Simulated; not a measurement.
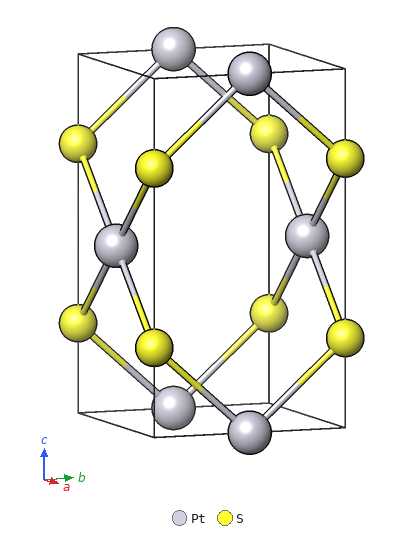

Shown here is a ball-and-stick view of the crystal, taken slightly off an axis. Thin lines show the conventional unit cell, with boundary atoms drawn in all their periodic places.

Contacts drawn as bonds: Pt–S up to 2.92 Å (cut-off distances).

Count the atoms and give the formula.

Answer. PtS. The cell holds 2 Pt, 2 S, counting shared atoms by their share.

Which Bravais lattice does it have?

Answer. Primitive tetragonal.

What space-group symmetry does the structure have?

Answer. P4_2/mmc (No. 131), with Pt on 2c and S on 2e.

What is the coordination of Pt?

Answer. Four S in a distorted square planar arrangement.

What kind of network do the bonds form?

Answer. The bonds build a three-dimensional framework.

The structure was taken from a structure listed in the Materials Project. This is the structure after a relaxation with DFT PBE+D3(BJ), scalar-relativistic, plane waves, PAW.

The PBE+D3(BJ) cell relaxation behind this (4 atoms in its input) needed 29 s (wall time) on one thread of Intel Xeon Platinum 8375C (Ice Lake), with a peak memory of 0.51 GiB. The host was shared, and the program was a development build.
